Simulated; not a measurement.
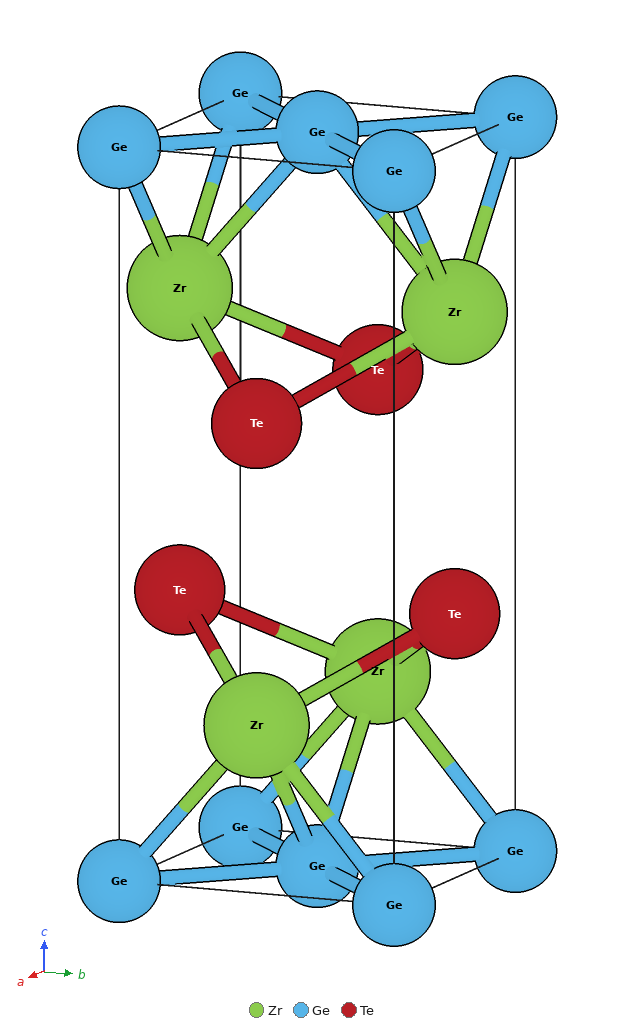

A ball-and-stick rendering, viewed slightly off an axis. One conventional unit cell is framed, with atoms on its boundary repeated. Cell: a = 3.80 Å, b = 3.80 Å, c = 9.48 Å, α = 90.00°, β = 90.00°, γ = 90.00°.

It goes back to a structure as deposited in the Crystallography Open Database. Earlier steps of the study may have refined or changed the cell and positions. The program was used for an electronic-structure calculation on it.

What can be read from this drawing?

Its composition is ZrGeTe. Space group P4/nmm (No. 129), lattice primitive tetragonal. It belongs to the family called PbFCl type. It has 6 atoms to the cell (2 Zr, 2 Ge, 2 Te). Each Zr has four Ge and four Te (about 2.9 Å to Ge, 3.0 Å to Te). Ge is linked to four Zr and four Ge (about 2.9 Å to Zr, 2.7 Å to Ge). Around each Te lie four Zr at about 3.0 Å. Some metal-metal contacts may not be counted. The contacts within bonding distance build ZrGeTe layers parallel to (001).

Level of theory and settings: unnamed code, DFT PBE, scalar-relativistic, plane waves, PAW, an energy cutoff of 420 eV, k-grid 10×10×4, Gaussian smearing of 0.1 eV, no spin polarisation.

Classify it as metallic or gapped, with the value.

No gap: in this calculation bands cross the Fermi level.

State the Bader charges by element.

Zr +1.47 e; Ge -0.58 e; Te -0.88 e.

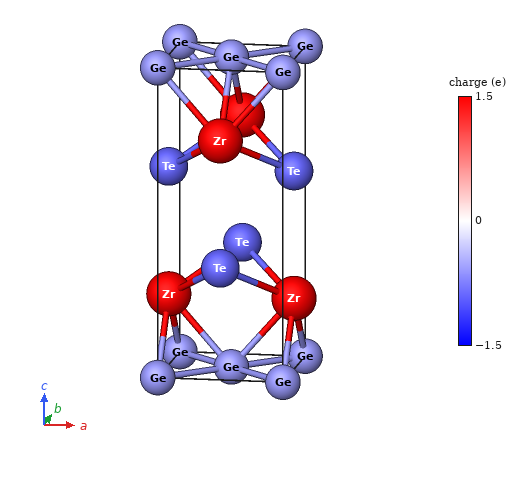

The atoms coloured by those charges. The run's cell of 6 atoms is drawn.

Has the structure come to rest?

Yes. All forces vanish to within 0.01 eV/Å. The pressure is 0.0 GPa, close to zero.

Cost: the PBE single point behind this (6 atoms in its input) needed 2.6 min (wall time) on one thread of Arm Neoverse V1. The command was `dft run input.yaml --threads 1 --pin off --max-ram 2560MiB --backend cpu --events-out ev --progress --plain --runs-dir out`. The host was shared with other jobs. The program was a development build.
